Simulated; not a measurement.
## Two runs on ZrS2

System: ZrS2 (P-3m1, 3 atoms in the cell).
Method of run A: DFT PBEsol+D3(BJ), scalar-relativistic, plane waves, PAW, no spin polarisation.

The structure derives from an entry of the Crystallography Open Database. Text and figures count atoms from 1; the logs count them from 0 in places.

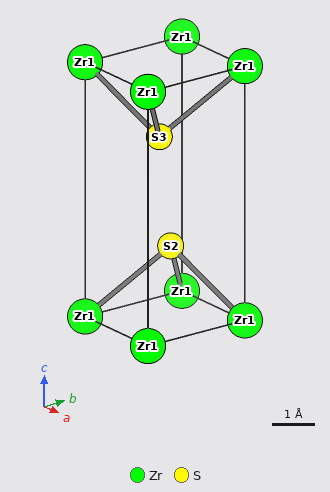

Fig. 1: The structure (ball-and-stick view of the cell of the calculation, seen slightly off an axis; atoms are numbered from 1 in the order of the input). An atom can appear more than once, as a periodic image.

**Input file, run A**
```yaml
crystal:
  lattice:
    - [3.9203989638, 0.0, 0.0]
    - [-1.9601994819, 3.3951650956, 0.0]
    - [0.0, 0.0, 6.318]
  atoms:
    - { symbol: Zr, position: [0.0, 0.0, 0.0] }
    - { symbol: S, position: [0.3333333333, 0.6666666667, 0.2492] }
    - { symbol: S, position: [0.6666666667, 0.3333333333, 0.7508] }
basis:
  ecutwfc: 420
kpoints:
  mp_grid: { grid: [12, 12, 6] }
hamiltonian:
  xc: pbesol
  dispersion: d3bj
scf:
  occupations: { method: gaussian, width: 0.05 }
output:
  forces: true
  stress: true
  eigenvalues: true
  write_density: true
  write_potential: true
  elf: true
  volumetric_format: npy
```

Launched with:
```bash
dft run input.yaml --threads 1 --pin off --max-ram 2560MiB --backend cpu --events-out ev --progress --plain --runs-dir out
```

Hardware: 1 thread of AMD EPYC (Zen 5), 32 GiB of memory available, shared host.

**Output, shortened to warnings, some set-up lines, iterations and results (run A)**
```
Basis set: ecut = 420 eV, 1677 PW (Γ), exchange–correlation on 54×54×90 points (8 copies of the dense FFT grid, shifted against one another)
Symmetry: 12 space group operations
k-points: 100 of 864
Initial density: superposition of atomic densities (neutral atoms: chi_scale 0, normalization atom), corrected by the library's trained network
[...]
SCF iter   1: F=—  HF=-5902.973048 eV  |F-HF|=—  |Δ(HF+E_count)|=         —  Δρ=5.19e-3  dr2=5.64e-2  ethr=1.77e-3  ⟨swp⟩=5.8  Hψ=8113  notcnv=0
SCF iter   2: F=—  HF=-5902.963590 eV  |F-HF|=—  |Δ(HF+E_count)|=   9.46e-3  Δρ=1.56e-3  dr2=2.53e-3  ethr=2.35e-4  ⟨swp⟩=2.0  Hψ=2797  notcnv=0
SCF iter   3: F=—  HF=-5902.963227 eV  |F-HF|=—  |Δ(HF+E_count)|=   3.64e-4  Δρ=9.07e-4  dr2=8.25e-4  ethr=1.06e-5  ⟨swp⟩=2.6  Hψ=2104  notcnv=0
SCF iter   4: F=—  HF=-5902.963197 eV  |F-HF|=—  |Δ(HF+E_count)|=   2.96e-5  Δρ=3.00e-4  dr2=9.67e-5  ethr=3.44e-6  ⟨swp⟩=2.1  Hψ=2532  notcnv=0
SCF iter   5: F=—  HF=-5902.963199 eV  |F-HF|=—  |Δ(HF+E_count)|=   1.85e-6  Δρ=5.50e-5  dr2=4.40e-6  ethr=4.03e-7  ⟨swp⟩=2.7  Hψ=2600  notcnv=0
SCF iter   6: F=—  HF=-5902.963201 eV  |F-HF|=—  |Δ(HF+E_count)|=   2.33e-6  Δρ=7.92e-6  dr2=1.42e-7  ethr=1.83e-8  ⟨swp⟩=2.2  Hψ=2454  notcnv=0
SCF iter   7: F=-5902.963202 eV  HF=-5902.963202 eV  |F-HF|=9.99e-9  |Δ(HF+E_count)|=   2.50e-7  Δρ=1.74e-6  dr2=6.63e-9  ethr=4.17e-10  ⟨swp⟩=9.4  Hψ=10673  notcnv=0
SCF 1 converged in 7 iterations: F = -5902.963202 eV  dr2 = 6.63e-9
SCF converged after 7 iterations
Free energy (F): -5902.963202 eV
Harris-Foulkes:  -5902.963202 eV  (|F-HF|=9.99e-9)
Internal energy: -5902.963202 eV  (E = F + TS)
E sigma→0 (E₀):  -5902.963202 eV
Fermi energy:    5.043602 eV
--- Per-component energies (eV) ---
  E_band       = -221.566030
  E_kinetic    = 532.496101
  E_local      = -1404.692316  (includes V_loc(G=0)·N_el)
  E_nonlocal   = 136.322672
  E_hartree    = 481.510489
  E_xc         = -347.952201
  E_vxc        = -358.711571  (∫ρ·V_xc dr)
  E_paw        = -4067.107827  (= ΣΔE_a)
  E_vpaw       = -90.002981  (= ΣTr[D̂ρ^β])
  E_aug_tail   = 0.000024  (compensation charges beyond the density's cutoff)
  E_ewald      = -1233.067221
  E_disp       = -0.762542  (pairwise vdW)
  E_core_change = 0.289619  (= ΣΔE_core)
  E_smearing   = -0.000000  (= −TS)
  E_closure    = 0.000000  (closes the sum)
  Σ components = -5902.963202   (vs F -5902.963202, Δ=0.00e0)
--- Forces (eV/Å), atoms counted from 1 ---
  atom   1  Zr     0.00000000     0.00000000     0.00000000
  atom   2  S      0.00000000     0.00000000    -2.04607185
  atom   3  S      0.00000000     0.00000000     2.04607185
  max |Σ_I F_I| component: 0.00e0 eV/Å
--- Stress (GPa, compression-positive) ---
      -16.367097       0.000000       0.000000
        0.000000     -16.367097      -0.000000
        0.000000      -0.000000     -14.375142
  P = ⅓ Tr σ = -15.7031 GPa (-157.031 kbar)
```

For run B the input was changed thus:
```diff
-    - [0.0, 0.0, 6.318]
+    - [0.0, 0.0, 5.382]
```

Predict how the results change.

With the same functional and potentials, run B lies 233.0 meV per atom lower. The gap on the mesh goes from 0.86 to 0.69 eV. The pressure goes from −15.70 to −9.84 GPa. The largest force goes from 2.046 to 0.426 eV/Å. The volume per atom goes from 28.03 to 23.88 Å³. The SCF takes 6 iterations against 7. The plane waves at Γ go from 1677 to 1397.

**Output, shortened to warnings, some set-up lines, iterations and results (run B)**
```
Basis set: ecut = 420 eV, 1397 PW (Γ), exchange–correlation on 54×54×72 points (8 copies of the dense FFT grid, shifted against one another)
Symmetry: 12 space group operations
k-points: 100 of 864
Initial density: superposition of atomic densities (neutral atoms: chi_scale 0, normalization atom), corrected by the library's trained network
[...]
SCF iter   1: F=—  HF=-5903.670916 eV  |F-HF|=—  |Δ(HF+E_count)|=         —  Δρ=5.31e-3  dr2=4.27e-2  ethr=1.77e-3  ⟨swp⟩=5.1  Hψ=8745  notcnv=0
SCF iter   2: F=—  HF=-5903.662517 eV  |F-HF|=—  |Δ(HF+E_count)|=   8.40e-3  Δρ=1.75e-3  dr2=2.30e-3  ethr=1.78e-4  ⟨swp⟩=2.0  Hψ=2591  notcnv=0
SCF iter   3: F=—  HF=-5903.662216 eV  |F-HF|=—  |Δ(HF+E_count)|=   3.01e-4  Δρ=8.85e-4  dr2=6.31e-4  ethr=9.57e-6  ⟨swp⟩=2.0  Hψ=2285  notcnv=0
SCF iter   4: F=—  HF=-5903.662216 eV  |F-HF|=—  |Δ(HF+E_count)|=   7.35e-8  Δρ=1.54e-4  dr2=1.75e-5  ethr=2.63e-6  ⟨swp⟩=2.8  Hψ=3004  notcnv=0
SCF iter   5: F=—  HF=-5903.662283 eV  |F-HF|=—  |Δ(HF+E_count)|=   6.69e-5  Δρ=3.50e-5  dr2=1.17e-6  ethr=7.30e-8  ⟨swp⟩=2.3  Hψ=2203  notcnv=0
SCF iter   6: F=-5903.662284 eV  HF=-5903.662284 eV  |F-HF|=2.32e-8  |Δ(HF+E_count)|=   1.28e-6  Δρ=7.58e-6  dr2=5.75e-8  ethr=4.17e-10  ⟨swp⟩=9.9  Hψ=11589  notcnv=0
SCF 1 converged in 6 iterations: F = -5903.662284 eV  dr2 = 5.75e-8
SCF converged after 6 iterations
Free energy (F): -5903.662284 eV
Harris-Foulkes:  -5903.662284 eV  (|F-HF|=2.32e-8)
Internal energy: -5903.662284 eV  (E = F + TS)
E sigma→0 (E₀):  -5903.662284 eV
Fermi energy:    7.374619 eV
--- Per-component energies (eV) ---
  E_band       = -178.718589
  E_kinetic    = 540.566571
  E_local      = -1219.232802  (includes V_loc(G=0)·N_el)
  E_nonlocal   = 136.398321
  E_hartree    = 408.427622
  E_xc         = -351.221007
  E_vxc        = -363.047019  (∫ρ·V_xc dr)
  E_paw        = -4067.420817  (= ΣΔE_a)
  E_vpaw       = -90.263165  (= ΣTr[D̂ρ^β])
  E_aug_tail   = 0.000026  (compensation charges beyond the density's cutoff)
  E_ewald      = -1350.565679
  E_disp       = -0.904140  (pairwise vdW)
  E_core_change = 0.289619  (= ΣΔE_core)
  E_smearing   = -0.000000  (= −TS)
  E_closure    = 0.000000  (closes the sum)
  Σ components = -5903.662284   (vs F -5903.662284, Δ=0.00e0)
--- Forces (eV/Å), atoms counted from 1 ---
  atom   1  Zr    -0.00000000     0.00000000     0.00000000
  atom   2  S     -0.00000000     0.00000000    -0.42585346
  atom   3  S      0.00000000    -0.00000000     0.42585346
  max |Σ_I F_I| component: 9.25e-18 eV/Å
--- Stress (GPa, compression-positive) ---
      -13.358645       0.000000       0.000000
        0.000000     -13.358645      -0.000000
        0.000000      -0.000000      -2.808686
  P = ⅓ Tr σ = -9.8420 GPa (-98.420 kbar)
```

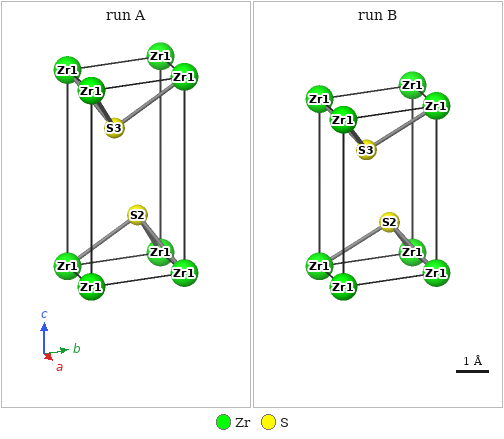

Fig. 2: The two input geometries at one scale (ball-and-stick view of the cell of the calculation, seen slightly off an axis). The atoms keep their places relative to the cell (all moves are under 0.005 Å). Cell: a = b stay at 3.920 Å, c 6.318 → 5.382 Å (−14.8 %). Volume −14.8 %. Among the contacts that change: Zr1–S2 2.757 → 2.631 Å.

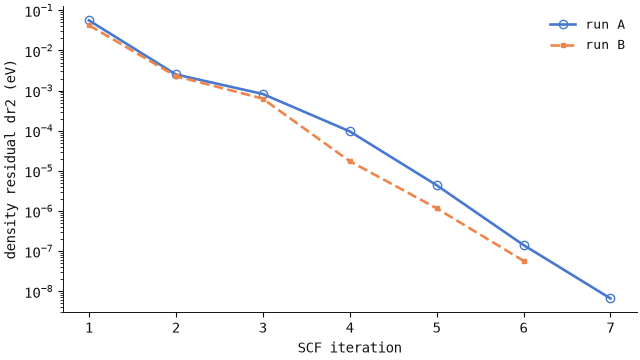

Fig. 3: Convergence of the two runs: density residual dr2 against the SCF iteration. Run A takes 7 iterations in all, and run B takes 6.

**The two runs side by side**

| quantity | run A | run B |
| --- | --- | --- |
| outcome | converged | converged |
| free energy per atom (eV) | −1967.6544 | −1967.8874 |
| gap on the mesh (eV) | 0.86 | 0.69 |
| pressure (GPa) | −15.70 | −9.84 |
| volume per atom (Å³) | 28.03 | 23.88 |
| largest force (eV/Å) | 2.046 | 0.426 |
| SCF iterations | 7 | 6 |
| irreducible k-points | 100 | 100 |
| plane waves at Γ | 1677 | 1397 |
| wall time (shared host) | 3.5 s | 2.9 s |

For run A: The cell is under a tension of 15.7 GPa at this level, so it is not at its volume of zero pressure.
